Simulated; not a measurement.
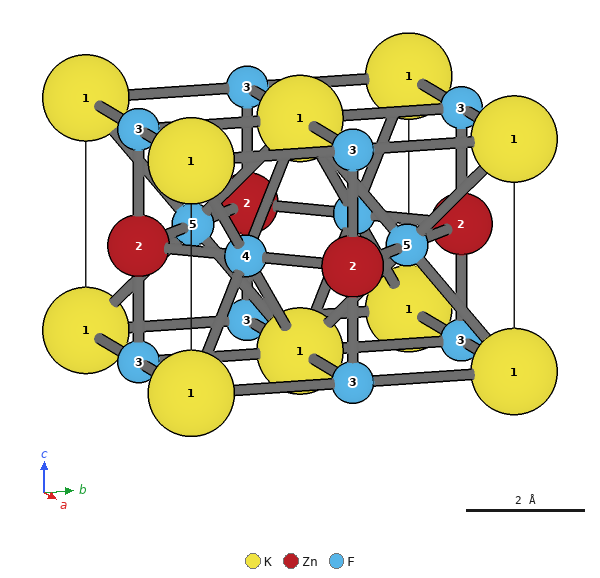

Fig. 1: The structure (ball-and-stick view of the cell 2 times as large as that of the calculation, set on its symmetry axes, seen slightly off an axis; atoms are numbered from 1 in the order of the input). An atom can appear more than once, as a periodic image.

Run report: KZnF₃, band-structure calculation

KZnF₃ (Cmmm, 5 atoms in the cell), computed with DFT, r2SCAN, plane waves, PAW, no spin polarisation.

The structure derives from an entry of the Crystallography Open Database. The geometry comes from this level: r2SCAN (a point of a series of strains). It belongs to a series of runs on one base structure; here: shear_xy strain +3.0%. Figures and captions count atoms from 1; the log counts them from 0 in places.

Log:
```
scf.n_extra_bands = 5 over 21 filled bands (N_el = 42.0): the run solves 26 bands
Engine: dft, aarch64-unknown-linux-gnu
Pseudopotentials: kind: paw
Pseudopotential: K, paw, valence charge 9, recommended cutoff 500 eV (meta_gga), K.paw
Pseudopotential: Zn, paw, valence charge 12, recommended cutoff 500 eV (meta_gga), Zn.paw
Pseudopotential: F, paw, valence charge 7, recommended cutoff 500 eV (meta_gga), F.paw
Functional definition: r2SCAN
  parameter k0 = 0.174
  parameter k1 = 0.065
  parameter a1 = 4.9479
  exchange = r2scan_x(k0 = k0, k1 = k1, a1 = a1)
  correlation = r2scan_c
Crystal: 5 atoms, lattice volume = 66.227 Å³
Basis set: ecut = 500 eV, 1695 PW (Γ), exchange–correlation on 120×120×120 points (64 copies of the dense FFT grid, shifted against one another)
Bands: 26, of which v1, the nominal top of the filled ones, is band 21 counted from 1 (20 counted from 0)
Symmetry: 8 space group operations
Space group: Cmmm (ITA 65), of the structure as read, at distance tolerance 4.0e-5 Å
k-points: 52 of 216
Non-local potential: K, projectors of the file, l = 0: 3, l = 1: 2, l = 2: 2
Non-local potential: Zn, projectors of the file, l = 0: 2, l = 1: 2, l = 2: 3, l = 3: 1
Non-local potential: F, projectors of the file, l = 0: 2, l = 1: 2, l = 2: 1
PAW form: soft (Blöchl's): semilocal exchange-correlation on the pseudo side does not see the compensation charge
PAW frozen core: K, regenerated for the run's functional (the file was generated under x = pbe(κ = 0.804, μ = 0.2195149727645171), c = pbe(β = 0.06672455060314922))
PAW frozen core: Zn, regenerated for the run's functional (the file was generated under x = pbe(κ = 0.804, μ = 0.2195149727645171), c = pbe(β = 0.06672455060314922))
PAW frozen core: F, regenerated for the run's functional (the file was generated under x = pbe(κ = 0.804, μ = 0.2195149727645171), c = pbe(β = 0.06672455060314922))
PAW one-centre angular grid: K, 302 points (default); XC on 160 Gauss nodes
PAW one-centre angular grid: Zn, 590 points (default); XC on 261 of its mesh's 2673 points in the sphere
PAW one-centre angular grid: F, 302 points (default); XC on 160 Gauss nodes
Initial density: superposition of atomic densities (neutral atoms: chi_scale 0, normalization atom), corrected by the library's trained network
Initial wavefunctions: pseudopotential atomic-orbital guess
Functional: x = r2scan, c = r2scan; τ floored in thin density (d = 2e-4 eV/Å³)
SCF iter   1: F=—  HF=-7302.841571 eV  |F-HF|=—  |Δ(HF+E_count)|=         —  Δρ=1.29e-2  dr2=6.09e-2  dr2_τ=8.37e-2  ethr=1.77e-3  ⟨swp⟩=4.8  Hψ=5710  notcnv=0  defer=104
preconditioner: auto → Resta (q_TF=auto, 2.529 Å⁻¹)  ε∞=3.5  [insulator: Δε(μ)=4.837 eV  Ē_g=18.536 eV  n_scr=18 (ndim 8)  ℏωp=29.6 eV  f_vac=0.049  ε∞_Penn≈3.5]
SCF iter   2: F=—  HF=-7302.890577 eV  |F-HF|=—  |Δ(HF+E_count)|=   4.90e-2  Δρ=3.95e-3  dr2=5.96e-3  dr2_τ=8.59e-4  ethr=1.45e-4  ⟨swp⟩=2.1  Hψ=2879  notcnv=0  defer=116
SCF iter   3: F=—  HF=-7302.889617 eV  |F-HF|=—  |Δ(HF+E_count)|=   9.60e-4  Δρ=2.89e-3  dr2=2.38e-3  dr2_τ=1.77e-4  ethr=1.42e-5  ⟨swp⟩=2.0  Hψ=2100  notcnv=0  defer=155
SCF iter   4: F=—  HF=-7302.889089 eV  |F-HF|=—  |Δ(HF+E_count)|=   5.28e-4  Δρ=4.34e-4  dr2=1.33e-4  dr2_τ=2.06e-5  ethr=5.68e-6  ⟨swp⟩=2.1  Hψ=1977  notcnv=0  defer=156
SCF iter   5: F=—  HF=-7302.889055 eV  |F-HF|=—  |Δ(HF+E_count)|=   3.41e-5  Δρ=1.79e-4  dr2=1.11e-5  dr2_τ=2.01e-6  ethr=3.16e-7  ⟨swp⟩=2.0  Hψ=2211  notcnv=0  defer=148
SCF iter   6: F=—  HF=-7302.889065 eV  |F-HF|=—  |Δ(HF+E_count)|=   9.90e-6  Δρ=3.56e-5  dr2=9.12e-7  dr2_τ=1.14e-7  ethr=2.64e-8  ⟨swp⟩=2.0  Hψ=2193  notcnv=0  defer=59
SCF iter   7: F=-7302.889065 eV  HF=-7302.889065 eV  |F-HF|=1.98e-8  |Δ(HF+E_count)|=   5.83e-8  Δρ=6.06e-6  dr2=1.13e-8  dr2_τ=1.77e-9  ethr=2.38e-10  ⟨swp⟩=9.4  Hψ=7177  notcnv=0
SCF 1 converged in 7 iterations: F = -7302.889065 eV  dr2 = 1.13e-8
  greatest PAW one-centre occupation: 0.994 electrons in one spin orbital (limit 2), on the Zn atom at site 1 (counted from 0), in its partial waves of l = 2
```

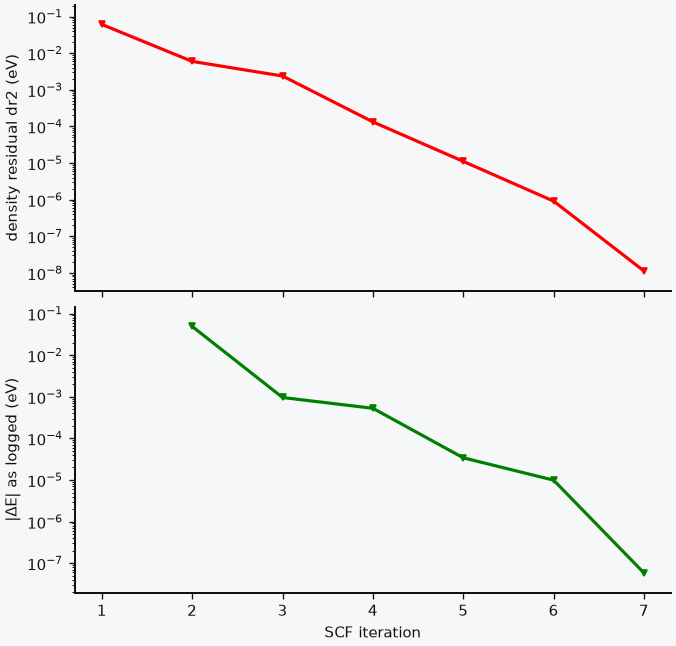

Fig. 2: Convergence of the self-consistent field: density residual dr2 and size of the energy change against the SCF iteration. The residual falls at every step.

```
NSCF: frozen V_eff on 5 k-points
SCF converged after 7 iterations
Free energy (F): -7302.889065 eV
Harris-Foulkes:  -7302.889065 eV  (|F-HF|=1.98e-8)
Internal energy: -7302.889065 eV  (E = F + TS)
E sigma→0 (E₀):  -7302.889065 eV
Fermi energy:    3.781669 eV
--- Per-component energies (eV) ---
  E_band       = -180.987644
  E_kinetic    = 1010.463673
  E_local      = -4060.509556  (includes V_loc(G=0)·N_el)
  E_nonlocal   = 860.053071
  E_hartree    = 1608.675409
  E_xc         = -495.119917
  E_vxc        = -587.541739  (∫ρ·V_xc dr)
  E_paw        = -3256.770821  (= ΣΔE_a)
  E_vpaw       = -660.154432  (= ΣTr[D̂ρ^β])
  E_aug_tail   = 0.003079  (compensation charges beyond the density's cutoff)
  E_vtau       = 39.347599  (kinetic-family band-sum trace: ∫τ·v_τ [+ j·A + Jᵃ·Aᵃ] dr)
  E_ewald      = -2969.211025
  E_core_change = -0.472978  (= ΣΔE_core)
  E_smearing   = -0.000000  (= −TS)
  E_closure    = -0.000000  (closes the sum)
  Σ components = -7302.889065   (vs F -7302.889065, Δ=0.00e0)
--- Forces (eV/Å), atoms counted from 1 ---
  atom   1  K     -0.00000000     0.00000000     0.00000000
  atom   2  Zn     0.00000000     0.00000000     0.00000000
  atom   3  F     -0.00000000    -0.00000000     0.00000000
  atom   4  F     -0.00000000    -0.00000000     0.00000000
  atom   5  F     -0.00000000     0.00000000     0.00000000
  max |Σ_I F_I| component: 1.60e-28 eV/Å
--- Stress (GPa, compression-positive) ---
        0.041989      -1.091903       0.000000
       -1.091903       0.041989       0.000000
        0.000000       0.000000       0.020944
  P = ⅓ Tr σ = 0.0350 GPa (0.350 kbar)
--- Band table (eV; the first three rows and the last of 52) ---
  k-point 0: bands = ["-24.2935", "-19.0500", "-18.4523", "-18.4463", "-7.0273", "-7.0159", "-7.0046", "-0.4881", "-0.4426", "-0.3902", "0.3868", "0.3953", "0.4048", "0.7161", "0.7170", "1.5321", "1.5803", "1.6068", "1.7688", "1.8094", "1.8711", "8.4169", "13.1087", "13.1178", "14.1015", "15.5292"]
  k-point 1: bands = ["-24.2877", "-19.0191", "-18.4818", "-18.4447", "-7.0159", "-7.0155", "-6.9932", "-0.9218", "-0.4681", "-0.3770", "0.2779", "0.2900", "0.3966", "0.7162", "0.9167", "1.5273", "1.5557", "1.6732", "1.8118", "1.8735", "1.8743", "8.9434", "13.3346", "13.3452", "14.3643", "15.5283"]
  k-point 2: bands = ["-24.2761", "-18.9455", "-18.5526", "-18.4415", "-7.0145", "-6.9928", "-6.9701", "-1.5439", "-0.4030", "-0.3258", "0.0596", "0.0613", "0.3986", "0.7166", "0.8805", "1.4240", "1.5507", "1.7299", "1.9249", "1.9313", "2.1285", "10.2151", "13.3283", "13.8268", "15.3943", "15.5228"]
  k-point 51: bands = ["-24.2432", "-18.6182", "-18.6003", "-18.5707", "-7.1820", "-7.1780", "-7.1732", "-2.4722", "-1.5741", "-1.5708", "-0.6080", "-0.5865", "-0.5666", "1.8242", "1.8270", "1.8339", "2.1565", "2.1723", "2.1727", "3.7801", "3.7817", "12.9073", "13.0299", "13.1414", "15.0099", "17.0332"]
```

File bands.tsv:
```
# k_distance	band_0	band_1	band_2	band_3	band_4	band_5	band_6	band_7	band_8	band_9	band_10	band_11	band_12	band_13	band_14	band_15	band_16	band_17	band_18	band_19	band_20	band_21	band_22	band_23	band_24	band_25
# fermi_ev = 3.781669
# lock_threshold_ev = 1e-6
# [0, 0, 0] at k_distance = 0.000000
# [0, 0.5, 0] at k_distance = 0.776690
# [0.5, 0.5, 0] at k_distance = 1.553380
# [0.5, 0.5, 0.5] at k_distance = 2.329816
# [-0.5, -0.5, 0.494792] at k_distance = 4.494004
# levels_relative_to = fermi_ev
# free_energy_ev = -7302.889065
# largest_residual_norms_ev = 1.045e-3 9.762e-4 3.092e-4 8.660e-4 9.385e-4 9.863e-4 7.933e-4 5.709e-4 8.667e-4 7.772e-4 8.893e-4 7.757e-4 1.458e-3 5.298e-4 7.328e-4 5.402e-4 6.766e-4 4.488e-4 5.772e-4 6.705e-4 5.109e-4 9.637e-4 9.475e-4 1.358e-3 1.421e-3 1.980e-3
0.000000	-28.075149	-22.831636	-22.233970	-22.227933	-10.808972	-10.797553	-10.786245	-4.269766	-4.224277	-4.171867	-3.394902	-3.386396	-3.376911	-3.065593	-3.064710	-2.249615	-2.201344	-2.174819	-2.012900	-1.972289	-1.910609	4.635193	9.326982	9.336121	10.319818	11.747560
0.776690	-28.051852	-22.680518	-22.375459	-22.226136	-10.794328	-10.751382	-10.750336	-5.566183	-4.082581	-4.079470	-3.862326	-3.861855	-3.382185	-3.064692	-2.978460	-2.413347	-2.152308	-2.150131	-1.797370	-1.797280	-1.521930	7.416981	9.056359	10.288277	11.873186	11.899943
1.553380	-28.035668	-22.449253	-22.414463	-22.366537	-10.872759	-10.859457	-10.709906	-5.878841	-5.357064	-4.610406	-3.935724	-3.915828	-3.749311	-2.487829	-2.471594	-2.452244	-2.111490	-1.886815	-1.874876	-1.626042	-0.002571	8.889100	10.843116	11.026998	11.061730	12.164912
2.329816	-28.024849	-22.399902	-22.382018	-22.352397	-10.963638	-10.959650	-10.954844	-6.253871	-5.355772	-5.352476	-4.389671	-4.368168	-4.348314	-1.957503	-1.954683	-1.947798	-1.625184	-1.609342	-1.609004	-0.001573	0.000000	9.125672	9.248277	9.359703	11.228200	13.251553
4.494004	-28.024851	-22.399904	-22.382034	-22.352401	-10.963614	-10.959586	-10.954818	-6.253689	-5.355639	-5.352478	-4.389575	-4.368225	-4.348229	-1.957543	-1.954728	-1.947840	-1.625322	-1.609485	-1.609009	-0.002016	-0.000001	9.125995	9.248154	9.360010	11.228503	13.251606
```

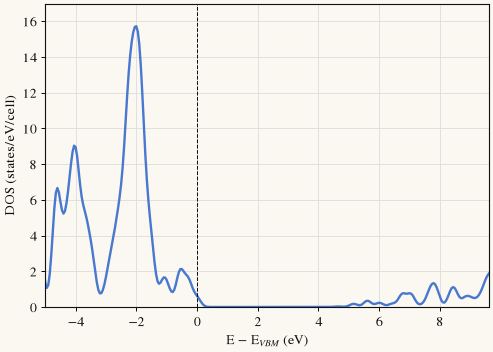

Fig. 3: Density of states (the curve is built from the levels of the k mesh with Gaussians 0.3 eV wide, which also blur the band edges), with energies from the valence-band top. There is a gap of 4.64 eV on the k-point mesh. Small ripples come from the finite k-point mesh.

This output came from the following input.

Input file:
```yaml
crystal:
  lattice:
    - [4.0461680185, 0.0596809783, 0.0]
    - [0.0596809783, 4.0461680185, 0.0]
    - [0.0, 0.0, 4.0461680185]
  atoms:
    - { symbol: K, position: [0.0, 0.0, 0.0] }
    - { symbol: Zn, position: [0.5, 0.5, 0.5] }
    - { symbol: F, position: [0.5, 0.5, 0.0] }
    - { symbol: F, position: [0.0, 0.5, 0.5] }
    - { symbol: F, position: [0.5, 0.0, 0.5] }
kpoints:
  mp_grid: { grid: [6, 6, 6] }
  band_path:
    path:
      - [0.0, 0.0, 0.0]
      - [0.0, 0.5, 0.0]
      - [0.5, 0.5, 0.0]
      - [0.5, 0.5, 0.5]
      - [-0.5, -0.5, 0.494792]
    npoints: 1
hamiltonian:
  xc: r2scan
scf:
  occupations: { method: fixed }
  n_extra_bands: 5
output:
  forces: true
  stress: true
  eigenvalues: true
```

Launch command:
```bash
dft run input.yaml --threads 4 --pin off --max-ram 4608MiB --backend cpu --events-out ev --progress --plain --runs-dir out
```

Key numbers:

| quantity | value |
| --- | --- |
| outcome | converged |
| space group (tolerance 0.01 Å) | Cmmm (65) |
| electrons treated | 42 |
| free energy | −7302.8891 eV |
| Fermi energy | 3.782 eV |
| gap on the k-point mesh | 4.64 eV |
| pressure | 0.03 GPa |
| largest force (length of the vector) | under 0.001 eV/Å |
| hardware | 4 threads of Arm Neoverse V2, 24 GiB of memory available, shared host |
| wall time | 3.3 s (CPU time 12 s) |
| peak memory | 0.53 GiB |
